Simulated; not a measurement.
System: Sr$_{2}$NCl, space group R-3m (No. 166), 4 atoms in the cell.

```cif
data_structure
_symmetry_space_group_name_H-M 'R-3m:H'
_symmetry_Int_Tables_number 166
_cell_length_a 3.8886
_cell_length_b 3.8886
_cell_length_c 20.8977
_cell_angle_alpha 90.000
_cell_angle_beta 90.000
_cell_angle_gamma 120.000
_cell_volume 273.66
loop_
_atom_site_label
_atom_site_type_symbol
_atom_site_symmetry_multiplicity
_atom_site_Wyckoff_symbol
_atom_site_fract_x
_atom_site_fract_y
_atom_site_fract_z
_atom_site_occupancy
Sr1 Sr 6 c 0.00000 0.00000 0.23080 1
N1 N 3 b 0.33333 0.66667 0.16667 1
Cl1 Cl 3 a 0.00000 0.00000 0.00000 1
```

Method: DFT, PBE, all-electron LAPW, scalar-relativistic, no spin polarisation, 9×9×9 k mesh.

What will the band structure look like? The path is Γ–T–H2–H0–L–Γ–S0–S2–F.

The bands leave a gap. The gap along this path is 1.85 eV and direct: both edges lie at F. The top valence level at F is a single band, not degenerate (spin aside). The next level lies only 0.02 eV lower. The top valence band spans 0.3 eV and the lowest conduction band 1.9 eV; the flat valence band points to heavy, poorly mobile holes. The direct gaps are 3.59 eV at H2, 3.59 eV at H0 and 1.85 eV at F.

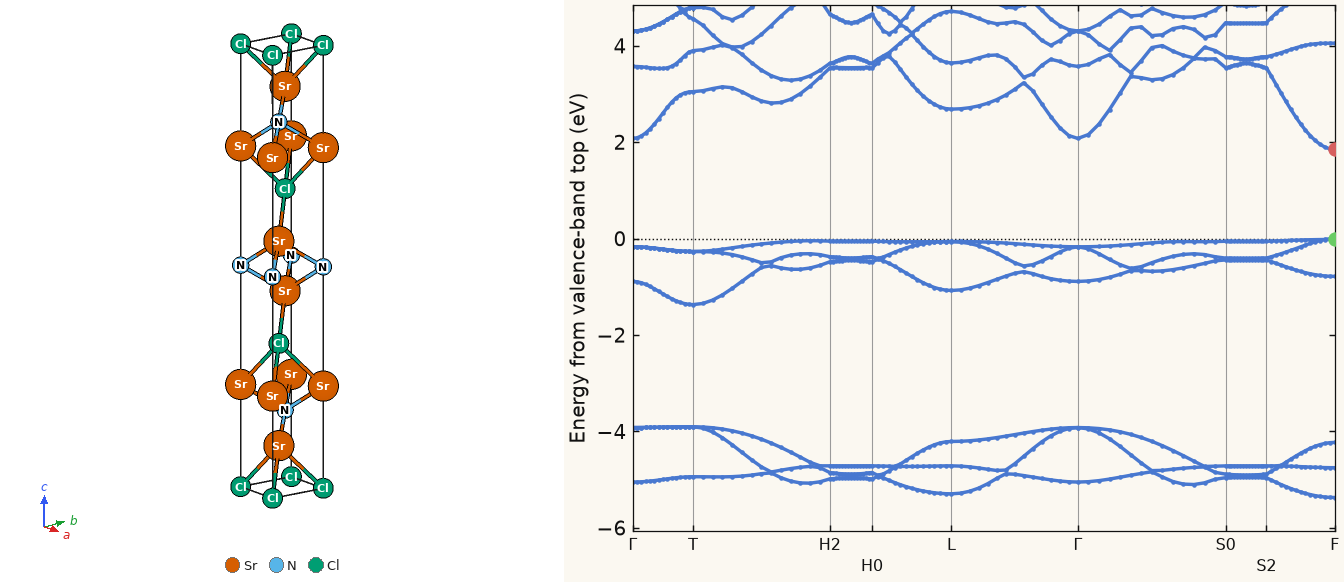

Band structure, beside the structure. Energies are counted from the top of the valence band. The path runs straight from each named point to the next.

Time and hardware: the run behind this (4 atoms in its input) needed 92 s of wall time on one thread of Arm Neoverse V1, with a peak memory of 0.67 GiB. Command: `dft run input.yaml --threads 1 --pin off --max-ram 4096MiB --backend cpu --events-out ev --progress --plain --runs-dir out`. The host was shared, and the program was a development build.
